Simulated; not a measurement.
System: MgO.

```
Mg O
1.0
     2.99491    0.00000    0.00000
    -1.49745    2.59367    0.00000
     0.00000    0.00000   59.94664
Mg O
24 24
Direct
  0.33333 0.66667 0.04227
  0.00000 0.00000 0.37561
  0.66667 0.33333 0.70894
  0.33333 0.66667 0.29106
  0.00000 0.00000 0.62439
  0.66667 0.33333 0.95773
  0.66667 0.33333 0.12560
  0.33333 0.66667 0.45894
  0.00000 0.00000 0.79227
  0.00000 0.00000 0.20773
  0.66667 0.33333 0.54106
  0.33333 0.66667 0.87440
  0.66667 0.33333 0.24877
  0.33333 0.66667 0.58211
  0.00000 0.00000 0.91544
  0.00000 0.00000 0.08456
  0.66667 0.33333 0.41789
  0.33333 0.66667 0.75123
  0.33333 0.66667 0.16667
  0.00000 0.00000 0.50000
  0.66667 0.33333 0.83333
  0.00000 0.00000 0.00000
  0.66667 0.33333 0.33333
  0.33333 0.66667 0.66667
  0.00000 0.00000 0.14613
  0.66667 0.33333 0.47947
  0.33333 0.66667 0.81280
  0.66667 0.33333 0.18720
  0.33333 0.66667 0.52053
  0.00000 0.00000 0.85386
  0.33333 0.66667 0.10508
  0.00000 0.00000 0.43842
  0.66667 0.33333 0.77175
  0.33333 0.66667 0.22825
  0.00000 0.00000 0.56158
  0.66667 0.33333 0.89492
  0.00000 0.00000 0.31287
  0.66667 0.33333 0.64621
  0.33333 0.66667 0.97954
  0.66667 0.33333 0.02046
  0.33333 0.66667 0.35379
  0.00000 0.00000 0.68712
  0.00000 0.00000 0.26924
  0.66667 0.33333 0.60257
  0.33333 0.66667 0.93590
  0.66667 0.33333 0.06410
  0.33333 0.66667 0.39743
  0.00000 0.00000 0.73076
```

Space group R-3m; a cell that goes back to a database of computed crystals (as listed there, or changed since), not necessarily the ambient phase; computed pressure about −5 GPa in this cell.

These are results of DFT, r2SCAN, plane-wave PAW, default files, scalar-relativistic, frozen cores, not measurements.

### Predict the valence pseudo-density and electron localisation function between the atoms.

Mg–O (2.12 Å): ρ at the midpoint is about 0.32 e/Å³; the ELF peaks at about 0.85 in the valence shell of O, 0.6 Å from its nucleus, and is about 0.35 at the midpoint (an ionic contact with no shared pair).
Mg–O (2.17 Å): the density is about 0.3 e/Å³ at the midpoint; the ELF peaks at about 0.85 in the valence shell of O, 0.6 Å from its nucleus, and is about 0.35 at the midpoint; a closed-shell, largely ionic contact.

### Does the calculation make it a metal, or give it a gap?

It is gapped, with a Kohn–Sham gap of 4.7 eV on the k-point mesh, an upper bound to the gap of this method.

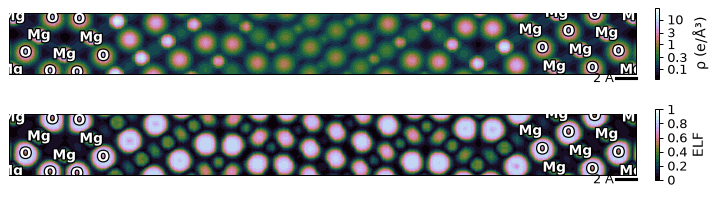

Computed valence pseudo-density and electron localisation function on the (111) plane of the conventional cell, in this order. Atoms just off the plane (Mg, 0.3 Å away and O, 0.3 Å away) can leave unmarked features too.

Core electrons are frozen (PAW), and the valence fields are smoothed inside the atomic spheres.

The run behind this (16 atoms in its input) took 2.6 min on one thread of Intel Xeon Platinum 8259CL (Skylake/Cascade Lake), with a peak memory of 1.3 GiB. Command: `dft run input.yaml --threads 1 --pin off --max-ram 3072MiB --backend cpu --events-out ev --progress --plain --runs-dir out`. The host was shared, so the time is rough. The program was a development build.
